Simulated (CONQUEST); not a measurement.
**MgSe: 7 runs along one coordinate**

System: MgSe (Fm-3m, 4 atoms in the cell).
Method: Kohn-Sham DFT of a periodic cell, B86bPBE, PseudoDojo NC PBE, no spin polarisation (CONQUEST 1.3).

The 7 runs differ only in the geometry, by an even scaling of the cell at fixed fractional positions. The structure derives from an entry of the Crystallography Open Database.

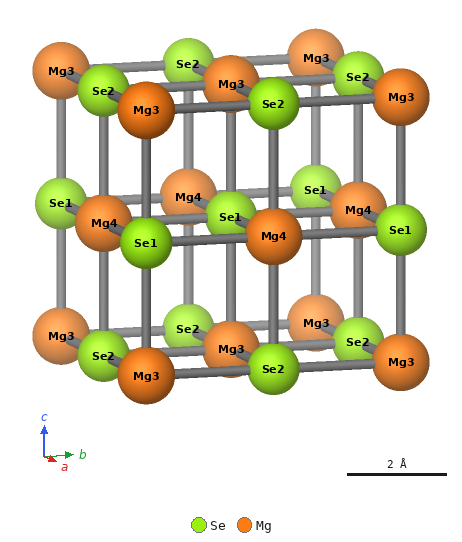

Figure 1. The structure of run 4 (ball-and-stick view of the cell 2 times as large as that of the calculation, set on its symmetry axes, seen at an oblique angle; atoms are numbered from 1 in the order of the input).

### Input of run 4
```
IO.Title MgSe
IO.Coordinates coords.dat
IO.FractionalAtomicCoords F
IO.Iprint 2
IO.Iprint_init 1
General.NumberOfSpecies 2
General.PseudopotentialType hamann
General.FunctionalType -105130
General.DifferentFunctional T
AtomMove.TypeOfRun static
AtomMove.FullStress T
Grid.PointsAlongX 36
Grid.PointsAlongY 36
Grid.PointsAlongZ 48
DM.SolutionMethod diagon
Diag.MPMesh T
Diag.GammaCentred T
Diag.MPMeshX 5
Diag.MPMeshY 5
Diag.MPMeshZ 4
Diag.kT 0.00099223
minE.SCTolerance 1e-6
SC.MaxIters 100
IO.AtomChargeOutput T
%block ChemicalSpeciesLabel
1 78.960 Se
2 24.310 Mg
%endblock
```

Command:
```bash
Conquest
```

Lattice vectors (Å) and fractional positions of run 4:
```
   3.854439    0.000000    0.000000
   0.000000    3.854439    0.000000
   0.000000    0.000000    5.451000
Se  0.000000  0.000000  0.500000
Se  0.500000  0.500000  0.000000
Mg  0.000000  0.000000  0.000000
Mg  0.500000  0.500000  0.500000
```

Run 6 has the same physical settings and fractional positions; its lattice vectors (Å) are:
```
   3.905161    0.000000    0.000000
   0.000000    3.905161    0.000000
   0.000000    0.000000    5.522732
```

### Results, with one run withheld

```csv
run,volume per atom (Å³),"free energy per atom, from the lowest run given (meV)",pressure (GPa),gap on the mesh (eV)
1,19.031,65.36,9.43,1.82
2,19.436,44.62,7.27,1.79
3,19.841,28.35,5.80,1.75
4,20.246,15.53,4.30,1.72
5,20.651,6.61,2.69,1.69
6,21.056,?,?,?
7,21.461,0.00,0.09,1.62
```

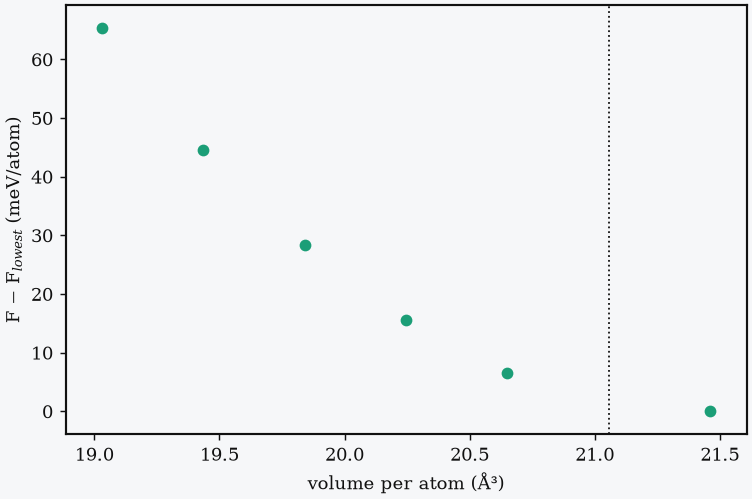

Figure 2. Free energy per atom of the runs given; the dotted line marks run 6.

Estimate the energy of run 6 from the others.

A cubic polynomial in V^(−2/3) (the Birch–Murnaghan form), fitted to the 6 runs given, misses them by at most 0.15 meV per atom. With x = V^(−2/3) − 0.13534 Å⁻², it reads F = 20.117 + 6749.3 x + 5.1987e+05 x² − 7.8028e+06 x³ (meV per atom). At run 6 it gives 1.53 meV per atom, and the run itself gives 1.46. The slope of the fit gives a pressure −dF/dV of 1.31 GPa there, and the run prints 1.29 GPa. The fit has its minimum at 21.435 Å³ per atom, where V d²F/dV² gives 73 GPa: the bulk modulus at this level, since symmetry fixes the shape and the positions. The gap on the mesh goes, without turning, from 1.82 eV in run 1 to 1.62 eV in run 7; run 6 has 1.65 eV. These are gaps of this functional on this mesh, which can miss the band edges; they aren't the measured gap.

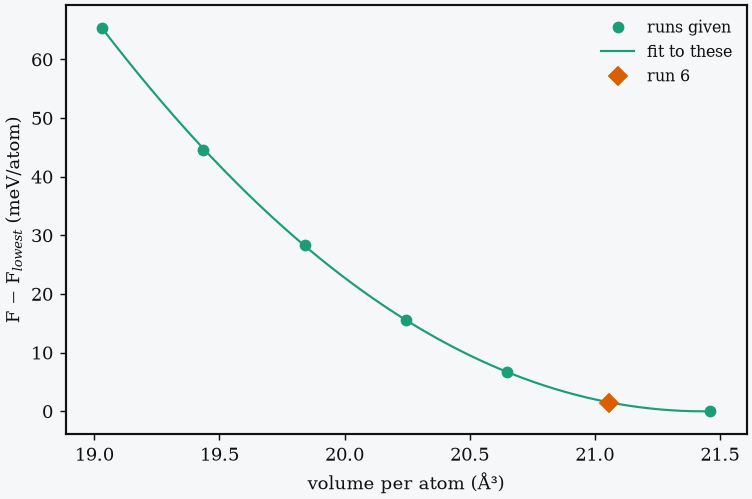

Figure 3. The fit and the withheld run.

### Some lines of the output (run 6)
```
[...]
      Using Fermi-Dirac smearing
          DFT Total Energy                 :      -361.584564200276930 Ha
          DFT Total Energy                 :      -361.600116292407392 Ha
          DFT Total Energy                 :      -361.600355413484067 Ha
          DFT Total Energy                 :      -361.600379339179426 Ha
          DFT Total Energy                 :      -361.600379516139753 Ha
          DFT Total Energy                 :      -361.600379516807777 Ha
      |* DFT total energy        =      -361.600379516807777 Ha
    force: Average pressure:      1.29149563 GPa
```

Notes: Also noted for this run: read_and_write: Functional in input file differs to pseudopotential but proceeding: -105130 101. Points of doubt noted for this run: potential of other functional. With a small basis of atomic orbitals these values can differ much from converged plane-wave results.

Time and hardware: 7 timed runs behind this (B86bPBE equation of state) took 28 to 54 s of wall time each (median 48 s), on one thread of Intel Xeon Platinum 8488C (Sapphire Rapids). The hosts were shared with other jobs.
